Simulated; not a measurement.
Read the following structure.

```
C
1.0
     2.44954    0.00000    0.00000
    -1.22477    2.12136    0.00000
     0.00000    0.00000    8.37293
C
2
Cartesian
  0.0000 1.4142 4.1865
  1.2248 0.7071 4.1865
```

### Before looking at a picture, describe the arrangement of atoms.

The element is carbon. The cell holds two atoms. Each C atom is coordinated by three C in a trigonal planar arrangement at 1.41 Å. The contacts within bonding distance build C layers parallel to (001).

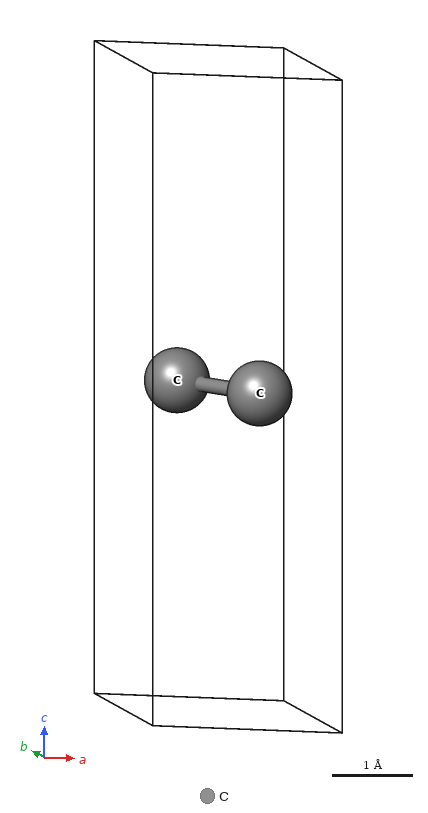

Shown here is a ball-and-stick view of the crystal, taken slightly off an axis. The wireframe shows the simulation cell.

The cell started as a structure listed in the Materials Project. The cell was then strained or its atoms displaced on purpose. The program was used for an electronic-structure calculation on it.

Time and hardware: the PBE single point behind this (2 atoms in its input) took 10 s on one thread (processor not recorded). The program was a development build.
